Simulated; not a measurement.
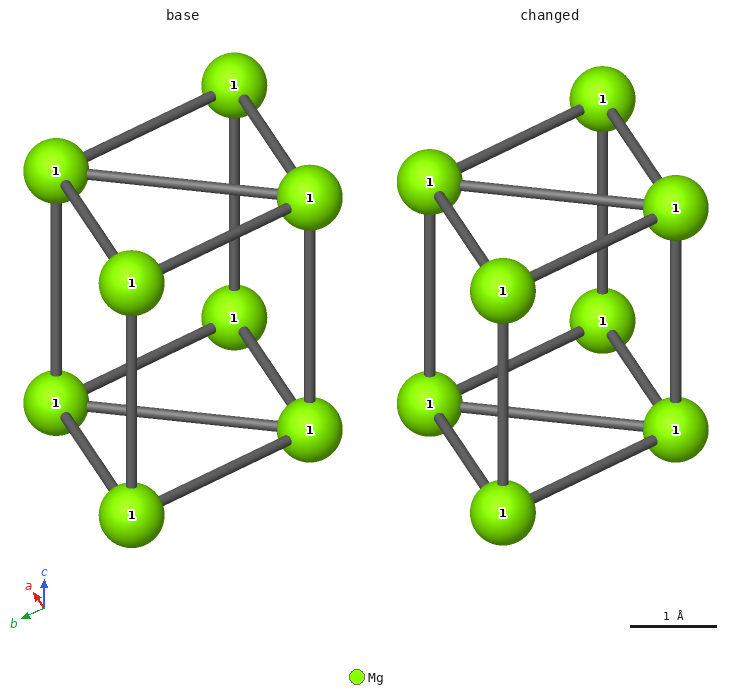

Left: a symmetric starting cell of Mg. Right: the same structure after one change, at the same scale. The picture is a ball-and-stick view of the cell of the calculation, seen from a free direction.

Theory: DFT PBE, scalar-relativistic, plane waves, PAW. Settings: plane-wave cutoff 420 eV; k-point mesh 15 × 15 × 14; occupations gaussian; smearing width 0.1 eV; no spin polarisation.

What distinguishes the right structure from the left one?

The cell is strained by −4.4 % along c and −2.9 % across it (volume −10.0 %), the atoms keeping their fractional coordinates. No relaxation follows. The starting cell wasn't computed here and needn't be at equilibrium, so the pressure needn't be due to the change alone.

And its effect?

The pressure is 5.3 GPa (not all of it need come from the change, since the unchanged cell can be under pressure at this level too). The principal stresses (compression positive) are 4.9 GPa along c and 5.5 GPa across it. All forces vanish by symmetry. Near-neighbour distances before and after: Mg–Mg 3.049 → 2.909 to 2.960 Å. The space group stays P6/mmm (No. 191).

Run time: the PBE single point behind this took 3 s on one thread (processor not recorded). The program was a development build.
